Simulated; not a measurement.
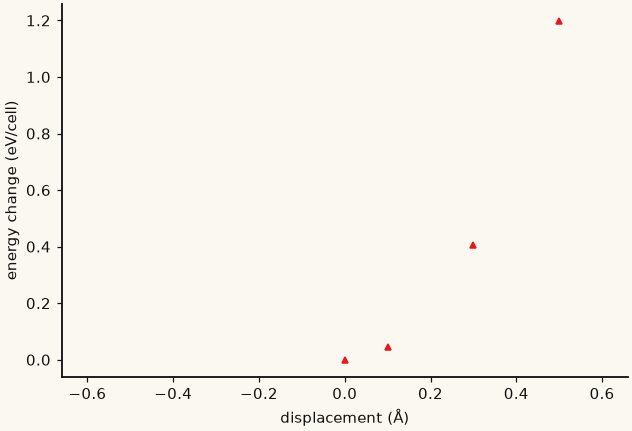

The picture above shows the energy change against displacement for ZrPbO₃, space group Amm2 (No. 38).

The given structure:
```yaml
crystal:
  lattice:
    - [4.11598, 0.00000, 0.00000]
    - [0.00000, 2.93047, 2.99744]
    - [0.00000, -2.93047, 2.99744]
  atoms:
    - { symbol: Zr, position: [0.50000, 0.49226, 0.49226] }
    - { symbol: Pb, position: [0.00000, 0.04978, 0.04978] }
    - { symbol: O, position: [0.50000, 0.43817, 0.97068] }
    - { symbol: O, position: [0.50000, 0.97068, 0.43817] }
    - { symbol: O, position: [0.00000, 0.44211, 0.44211] }
```

Method: one atom of a crystal moved along a line, all else fixed, by plane-wave density functional theory with PAW datasets, free energies less that of the undisturbed cell; scalar-relativistic. Level: PBEsol, no spin polarisation.

| setting | value |
| --- | --- |
| wave cutoff | 420 eV |
| k mesh | 6×6×6 |
| occupations | Gaussian |
| smearing width | 0.05 eV |
| k shift | (0, 0, 0) (mesh steps) |
| start | relaxed |
| moved atom | 5 |
| direction | (0.7071, −0.7071, 0) (Cartesian unit vector) |

The points at displacement −0.4, 0.2 and 0.6 follow from computed ones by symmetry.

The points at displacement −0.6 Å, −0.4 Å, −0.2 Å, 0.2 Å, 0.4 Å and 0.6 Å are left out of the plot. What values does the calculation give there?

```
displacement (Å)  energy change (eV/cell)
            -0.6                     1.78
            -0.4                     0.74
            -0.2                     0.18
             0.2                     0.18
             0.4                     0.74
             0.6                     1.78
```

Cost: 7 of the runs behind this (PBEsol single point; inputs of 5 atoms) took 12 to 26 s of wall time each (median 18 s), on one thread of Arm Neoverse V2. Launch command: `dft run input.yaml --threads 1 --pin off --max-ram 2560MiB --backend cpu --events-out ev --progress --plain --runs-dir out`. The hosts were shared, and the program was a development build.
